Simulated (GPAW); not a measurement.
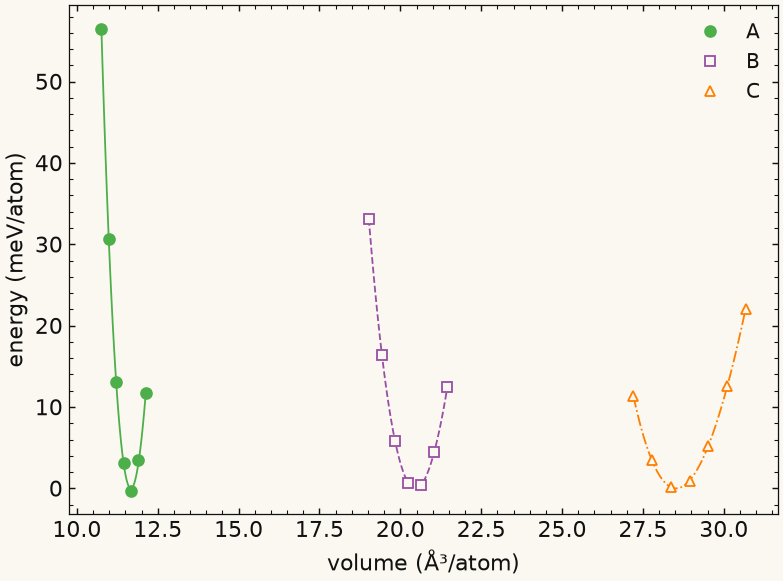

The figure shows the energy against volume, with one curve for each compound, for CdSe, GaN and GaP (all in space group F-43m (No. 216)). The labels are replaced by letters.

How it was computed, with GPAW 26.7.0: PAW DFT in plane waves, on a grid or in atomic orbitals, no spin polarisation; energies at scaled volumes of the given cell, shape and fractions fixed, counted from the fit's minimum, third-order Birch-Murnaghan fit. Level: r4SCAN.

occupations Fermi–Dirac; smearing width 0.05 eV; potentials GPAW PAW data sets (gpaw data 1.2.1).

> Which letter stands for which compound?

A: GaN; B: GaP; C: CdSe.

Note: the fit and the printed pressures may not fully agree, or the minimum may lie near the end of the range.

Timing: 3 timed runs behind this (r4SCAN equation of state; inputs of 2 atoms) took 4.7 to 7.7 min of wall time each, on one thread of Arm Neoverse N1 or Arm Neoverse V1. The hosts were shared, so the times are rough.
